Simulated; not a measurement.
```cif
data_structure
_symmetry_space_group_name_H-M 'P 1'
_symmetry_Int_Tables_number 1
_cell_length_a 6.3248
_cell_length_b 6.3248
_cell_length_c 3.7609
_cell_angle_alpha 90.000
_cell_angle_beta 90.000
_cell_angle_gamma 120.000
_cell_volume 130.29
loop_
_atom_site_label
_atom_site_type_symbol
_atom_site_fract_x
_atom_site_fract_y
_atom_site_fract_z
_atom_site_occupancy
La1 La 0.33333 0.66667 0.30574 1
La2 La 0.66667 0.33333 0.80574 1
H1 H 0.86008 0.72516 0.37539 1
H2 H 0.86508 0.13992 0.37539 1
H3 H 0.27484 0.13492 0.37539 1
H4 H 0.13992 0.27484 0.87539 1
H5 H 0.13492 0.86008 0.87539 1
H6 H 0.72516 0.86508 0.87539 1
O1 O 0.92129 0.62033 0.28390 1
O2 O 0.69904 0.07871 0.28390 1
O3 O 0.37967 0.30096 0.28390 1
O4 O 0.07871 0.37967 0.78390 1
O5 O 0.30096 0.92129 0.78390 1
O6 O 0.62033 0.69904 0.78390 1
```

Space group P6₃; a structure from a database of computed crystals, not necessarily the ambient phase.

Method: DFT LDA, scalar-relativistic, plane waves, PAW.

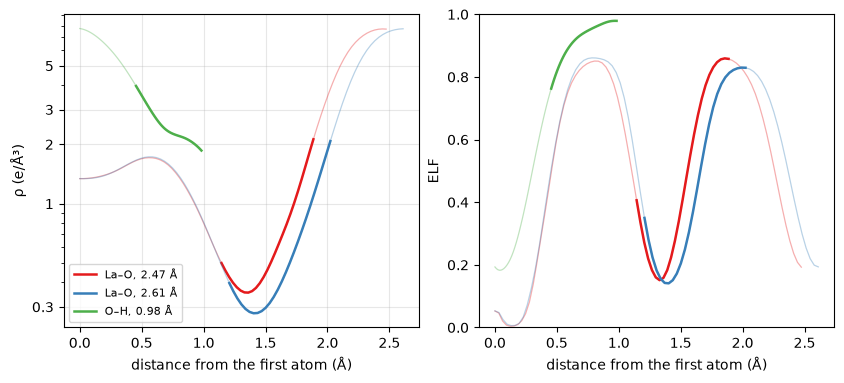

LaH3O3. Valence pseudo-density and electron localisation function along straight lines between neighbouring atoms. Thin, pale parts lie inside the atomic spheres.

In a PAW calculation such maps are meaningful between the atoms, not at the nuclei.

> What can be read from the curves?

La–O (2.47 Å): the density is about 0.4 e/Å³ at the midpoint, with its minimum of 0.35 e/Å³ about 1.4 Å from La; the ELF is about 0.20 at the midpoint; a largely ionic contact.
La–O (2.61 Å): ρ at the midpoint is about 0.31 e/Å³; the ELF is about 0.20 at the midpoint; an ionic contact with no shared pair.
O–H (0.98 Å): the density is about 3.6 e/Å³ at the midpoint; the ELF climbs to about 1 towards the hydrogen, as it does in any bond to H: a covalent bond by its length.

Time and hardware: the LDA cell relaxation behind this (14 atoms in its input) took 44 s (wall time) on 4 threads of Arm Neoverse N1, with a peak memory of 0.51 GiB. The command was `dft run input.yaml --threads 4 --pin off --max-ram 10240MiB --backend cpu --events-out ev --progress --plain --runs-dir out`. The host was shared with other jobs. The program was a development build.
